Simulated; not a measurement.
A periodic structure is given below.

```cif
data_structure
_symmetry_space_group_name_H-M 'P 42/m m c'
_symmetry_Int_Tables_number 131
_cell_length_a 2.9540
_cell_length_b 2.9540
_cell_length_c 4.5964
_cell_angle_alpha 90.000
_cell_angle_beta 90.000
_cell_angle_gamma 90.000
_cell_volume 40.11
loop_
_atom_site_label
_atom_site_type_symbol
_atom_site_symmetry_multiplicity
_atom_site_Wyckoff_symbol
_atom_site_fract_x
_atom_site_fract_y
_atom_site_fract_z
_atom_site_occupancy
Ti1 Ti 2 c 0.50000 0.00000 0.50000 1
H1 H 2 e 0.00000 0.00000 0.25000 1
```

What crystal do these data define?

Answer. The stoichiometry is TiH. It belongs to space group P4_2/mmc (No. 131) and has a primitive tetragonal lattice. It has 4 atoms to the cell (2 Ti, 2 H). The neighbours of Ti are four H in a distorted square planar arrangement at 1.87 Å. Each H has four Ti in a tetrahedral arrangement at 1.87 Å. Not all metal-metal contacts are counted. The bonds build a three-dimensional framework.

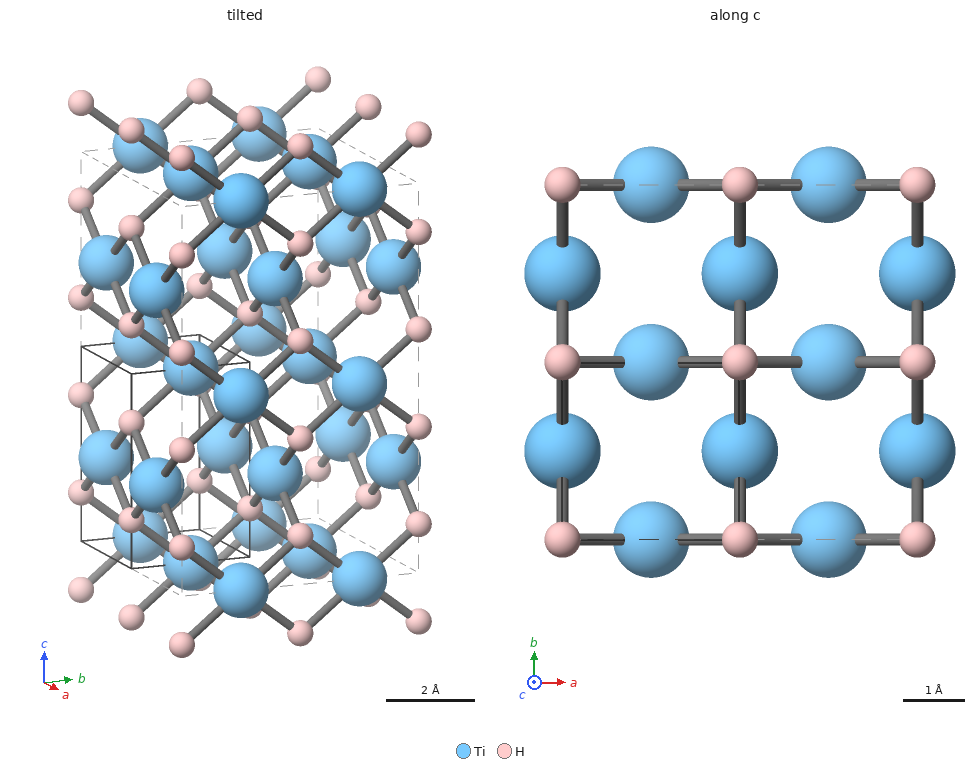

Drawn in the ball-and-stick manner and seen slightly off an axis and along the c axis. 2×2×2 cells are drawn; the solid outline is the conventional unit cell. A few atoms beyond the faces are included. Colours: titanium blue, hydrogen pink.

Starting structure: a structure listed in the Materials Project. The geometry is the end of a relaxation with the program, DFT PBE, scalar-relativistic, plane waves, PAW.

Time and hardware: the PBE cell relaxation behind this (4 atoms in its input) needed 30 s of wall time on one thread of Intel Xeon Platinum 8488C (Sapphire Rapids), with a peak memory of 0.53 GiB. Command: `dft run input.yaml --threads 1 --pin off --max-ram 2560MiB --backend cpu --events-out ev --progress --plain --runs-dir out`. The host was shared, so the time is rough. The program was a development build.
